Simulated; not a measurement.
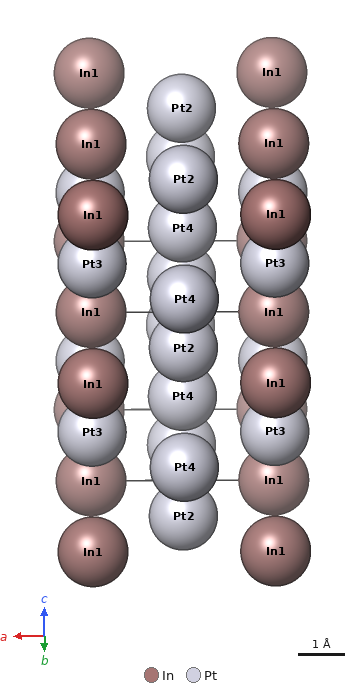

Reference structure: a symmetric starting cell of InPt3. A spheres-only model of the cell of the calculation, repeated 1 × 2 × 2 with one cell outlined, seen from a free direction.

Method: DFT PBE, scalar-relativistic, plane waves, PAW. Settings: plane-wave cutoff 420 eV; k-point mesh 10 × 10 × 10; occupations gaussian; smearing width 0.1 eV; no spin polarisation.

The variant: All lengths are scaled by +2.7 % (volume +8.3 %), the atoms keeping their fractional coordinates. No relaxation follows. The starting cell wasn't computed here and needn't be at equilibrium, so the pressure needn't be due to the change alone.

Input
```yaml
crystal:
  lattice:
    - [4.09599504, 0.0, 0.0]
    - [0.0, 4.09599504, 0.0]
    - [0.0, 0.0, 4.09599504]
  atoms:
    - { symbol: In, position: [0.0, 0.0, 0.0] }
    - { symbol: Pt, position: [0.5, 0.5, 0.0] }
    - { symbol: Pt, position: [0.0, 0.5, 0.5] }
    - { symbol: Pt, position: [0.5, 0.0, 0.5] }
basis:
  ecutwfc: 420
kpoints:
  mp_grid: { grid: [10, 10, 10] }
hamiltonian:
  xc: pbe
scf:
  occupations: { method: gaussian, width: 0.1 }
output:
  forces: true
  stress: true
  eigenvalues: true
```

Q: What does the calculation give for the changed structure?

A: The pressure is −6.2 GPa (not all of it need come from the change, since the unchanged cell can be under pressure at this level too). All forces vanish by symmetry. Near-neighbour distances before and after: In–Pt 2.820 → 2.896 Å, Pt–Pt 2.820 → 2.896 Å. The space group stays Pm-3m (No. 221).

The changed structure in the same view:

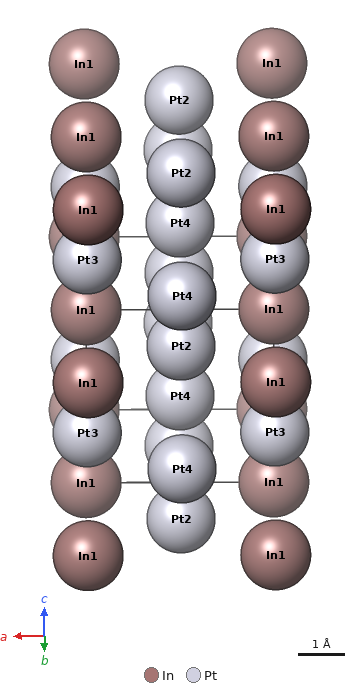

Run time: the PBE single point behind this (4 atoms in its input) took 8.7 s on one thread (processor not recorded). The program was a development build.
